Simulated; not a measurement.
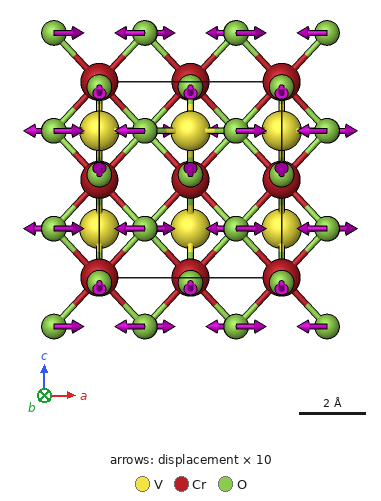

This is a relaxation of solid VCrO4 (built on the database type) (coarse preliminary run). The starting structure is drawn; purple arrows show the displacements (the part carried along by the change of the cell is left out), magnified 10 times.

The picture is a ball-and-stick view of the conventional cell (2 times the calculation's cell), seen along the b axis. Lengths and directions refer to the drawn axes.

Case: structure reported for this formula (Cmcm, No. 63).

These are results of DFT PBE, scalar-relativistic, plane waves, PAW, not measurements.

The input:
```yaml
crystal:
  lattice:
    - [2.784, -4.104, 0.0]
    - [2.784, 4.104, 0.0]
    - [0.0, 0.0, 5.977]
  atoms:
    - { symbol: V, position: [0.645, 0.355, 0.25] }
    - { symbol: V, position: [0.355, 0.645, 0.75] }
    - { symbol: Cr, position: [0.0, 0.0, 0.0], spin: 2.61 }
    - { symbol: Cr, position: [0.0, 0.0, 0.5], spin: 2.61 }
    - { symbol: O, position: [0.759, 0.241, 0.026] }
    - { symbol: O, position: [0.241, 0.759, 0.526] }
    - { symbol: O, position: [0.241, 0.759, 0.974] }
    - { symbol: O, position: [0.759, 0.241, 0.474] }
    - { symbol: O, position: [0.776, 0.726, 0.25] }
    - { symbol: O, position: [0.224, 0.274, 0.75] }
    - { symbol: O, position: [0.726, 0.776, 0.75] }
    - { symbol: O, position: [0.274, 0.224, 0.25] }
basis:
  ecutwfc: 420
kpoints:
  mp_grid: { grid: [4, 4, 4] }
hamiltonian:
  xc: pbe
scf:
  occupations: { method: gaussian, width: 0.1 }
  lower_state_search: "off"
output:
  forces: true
  stress: true
  eigenvalues: true
  populations: true
magnetization:
  spin_polarized: true
relax:
  adjacent_minimum: "off"
  f_tol: 0.04
  max_steps: 70
  cell: { stress_tol: 0.4 }
```

Run as
```bash
dft run input.yaml --threads 1 --pin off --max-ram 2560MiB --backend cpu --events-out ev --progress --plain --runs-dir out
```

**Describe the change and its energy.**

The largest moves relative to the cell, 0.096 Å, are those of O9, O10, O11 and O12. O10 goes roughly along −a. Largest moves by element: O 0.096 Å, V 0.004 Å. Cr stays in place. Cell: a 5.568 → 5.585 Å (+0.3 %), b 8.208 → 8.323 Å (+1.4 %), c 5.977 → 6.087 Å (+1.8 %). Volume +3.6 %. Among the contacts that change: V1–O12 1.710 → 1.811 Å, Cr3–O10 2.049 → 2.008 Å, Cr3–O5 1.984 → 1.949 Å, V1–O5 1.633 → 1.667 Å. Bond angles that change, for instance: Cr3–O12–Cr4 93.7° → 98.5°, O5–V1–O8 110.1° → 105.3°, O9–Cr4–O12 85.2° → 80.4°. The space group stays Cmcm (No. 63). Over 4 accepted moves (5 points after the start) the energy falls by 0.859 eV per cell of the calculation. The largest force component goes from 3 to 0.034 eV/Å. Pressure: 10.14 GPa at the start and 0.32 GPa at the end. The SCF was repeated once at an unchanged geometry on a basis and grid sized afresh for the cell, which shifted the energy by 28.1 meV per cell of the calculation at most.

The PBE cell relaxation behind this (12 atoms in its input) took 2.4 min of wall time on one thread of Intel Xeon Platinum 8259CL (Skylake/Cascade Lake), with a peak memory of 0.7 GiB. The host was shared, and the program was a development build.
